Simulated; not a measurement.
## ZrO2: single-point calculation

- system: ZrO2 (P4₂/nmc, 6 atoms in the cell)
- method: DFT, PBE, plane waves, PAW

The structure derives from an entry of the Crystallography Open Database.

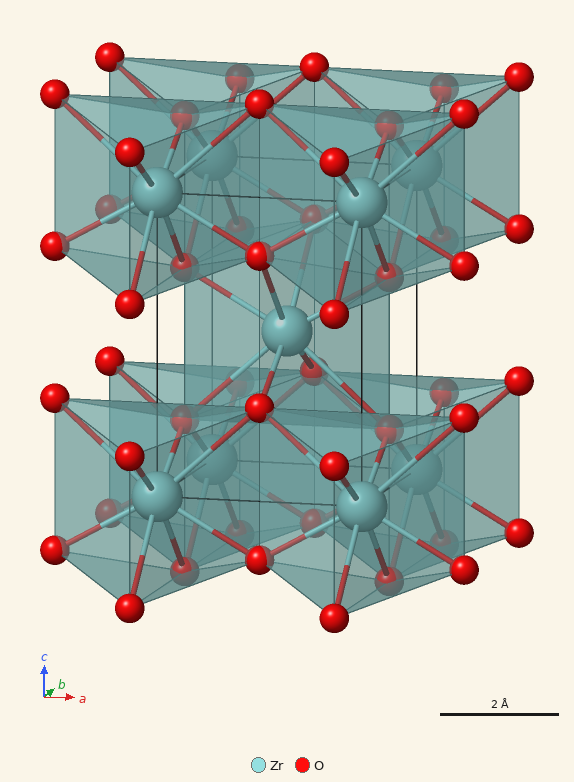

*The structure as given in the input (polyhedral view of the cell of the calculation, seen slightly off an axis; polyhedra are completed across the faces of the cell). An atom can appear more than once, as a periodic image.*

The input:
```yaml
crystal:
  lattice:
    - [3.6208211003, 0.0, 0.0]
    - [0.0, 3.6208211003, 0.0]
    - [0.0, 0.0, 5.2831522578]
  atoms:
    - { symbol: Zr, position: [0.0, 0.0, 0.0], spin: 2.0 }
    - { symbol: Zr, position: [0.5, 0.5, 0.5] }
    - { symbol: O, position: [0.0, 0.5, 0.1928116375] }
    - { symbol: O, position: [0.0, 0.5, 0.6928116375] }
    - { symbol: O, position: [0.5, 0.0, 0.3071883625] }
    - { symbol: O, position: [0.5, 0.0, 0.8071883625] }
basis:
  ecutwfc: 420
  ecutrho_ratio: 4
kpoints:
  mp_grid: { grid: [6, 6, 4] }
hamiltonian:
  xc: pbe
scf:
  occupations: { method: gaussian, width: 0.05 }
  max_iter: 100
output:
  forces: true
  stress: true
```

Machine: 4 threads of Arm Neoverse V2, 24 GiB of memory available, shared host.

Command:
```bash
dft run input.yaml --threads 4 --pin off --max-ram 7168MiB --backend cpu --events-out ev --progress --plain --runs-dir out
```

What the program printed:
```
Error: inconsistent input (magnetization.spin_polarized): false but per-atom `spin:`, `per_species`, `initial_magnetization`, `magnetic_field`, or `spin_locking` is set
```

What the run reported:

| quantity | value |
| --- | --- |
| outcome | refused by the program |
| space group (tolerance 0.01 Å) | P4₂/nmc (137) |

Diagnosis:

The input was spoiled on purpose: a moment without spin polarisation (`magnetization` and `crystal.atoms[0].spin`). The program refused the input: “inconsistent input (magnetization.spin_polarized): false but per-atom `spin:`, `per_species`, `initial_magnetization`, `magnetic_field`, or `spin_locking` is set”

The run behind this (6 atoms in its input) lasted 0.02 s of wall time on 4 threads of Arm Neoverse V2. The machine was shared with other jobs. The program was a development build.
